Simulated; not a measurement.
Take the following structure.

```
In O
1.0
     5.50787    0.00000    0.00000
    -2.75394    4.76996    0.00000
     0.00000    0.00000   14.56026
In O
12 18
Direct
  0.66667 0.33333 0.19040
  0.33333 0.66667 0.30960
  0.66667 0.33333 0.47626
  0.00000 0.00000 0.35707
  0.33333 0.66667 0.52374
  0.00000 0.00000 0.64293
  0.33333 0.66667 0.80960
  0.66667 0.33333 0.69040
  0.00000 0.00000 0.85707
  0.66667 0.33333 0.97626
  0.00000 0.00000 0.14293
  0.33333 0.66667 0.02374
  0.62991 0.66667 0.41667
  0.33333 0.96324 0.41667
  0.03676 0.37009 0.41667
  0.70343 0.00000 0.25000
  0.00000 0.70343 0.25000
  0.29657 0.29657 0.25000
  0.29657 0.00000 0.75000
  0.00000 0.29657 0.75000
  0.70343 0.70343 0.75000
  0.37009 0.33333 0.58333
  0.66667 0.03676 0.58333
  0.96324 0.62991 0.58333
  0.96324 0.33333 0.08333
  0.66667 0.62991 0.08333
  0.37009 0.03676 0.08333
  0.03676 0.66667 0.91667
  0.33333 0.37009 0.91667
  0.62991 0.96324 0.91667
```

> Work out the structure from the coordinates.

This is In$_{2}$O$_{3}$. Symmetry: R-3c (No. 167), rhombohedral (trigonal R) lattice. The prototype is corundum. The cell has 30 atoms, namely 12 In, 18 O. Each In atom has six O in a distorted octahedral arrangement at 2.13 to 2.26 Å around it. O bonds to four In at 2.13 to 2.26 Å. Some metal-metal contacts may not be counted. The bonds build a three-dimensional framework.

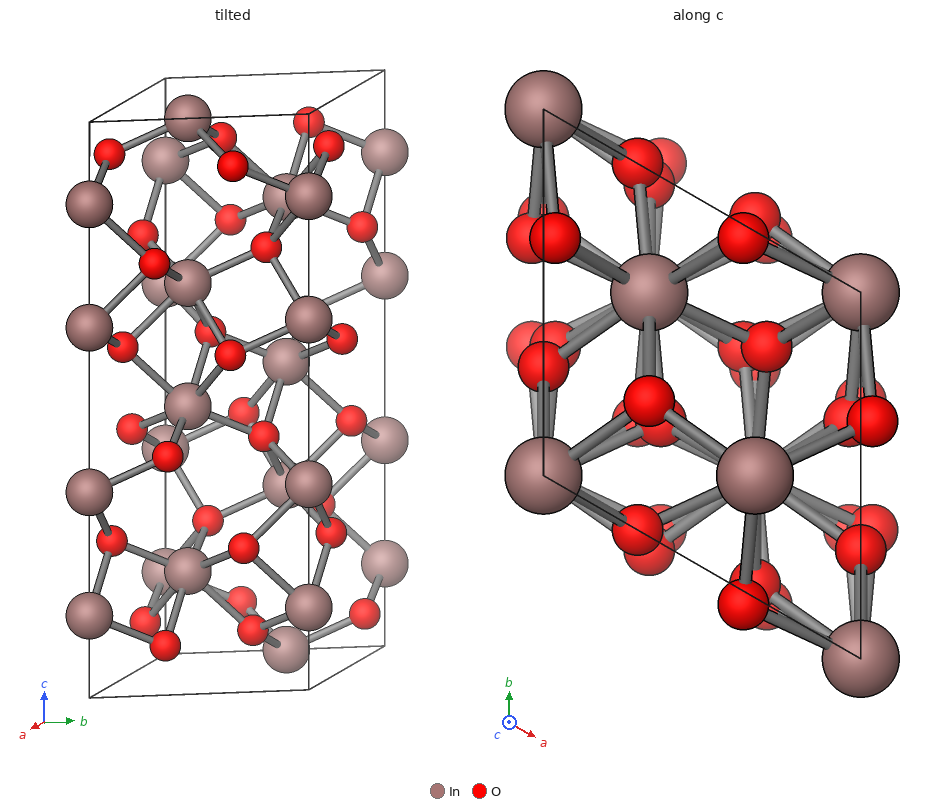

We look at a ball-and-stick model of the crystal slightly off an axis and along the c axis. Atoms at the boundary of the conventional unit cell (the box) are drawn once for each face, edge or corner they touch.

Starting structure: a structure as deposited in the Crystallography Open Database. Earlier steps of the study, as a rule a relaxation of our own, may have changed the cell and positions, so they can lie some per cent off the listed ones. The program was used for an electronic-structure calculation on it.

The r2SCAN single point behind this (10 atoms in its input) needed 34 s of wall time on 2 threads of Arm Neoverse N1, with a peak memory of 0.89 GiB. The command was `dft run input.yaml --threads 2 --pin off --max-ram 5120MiB --backend cpu --events-out ev --progress --plain --runs-dir out`. The host was shared with other jobs. The program was a development build.
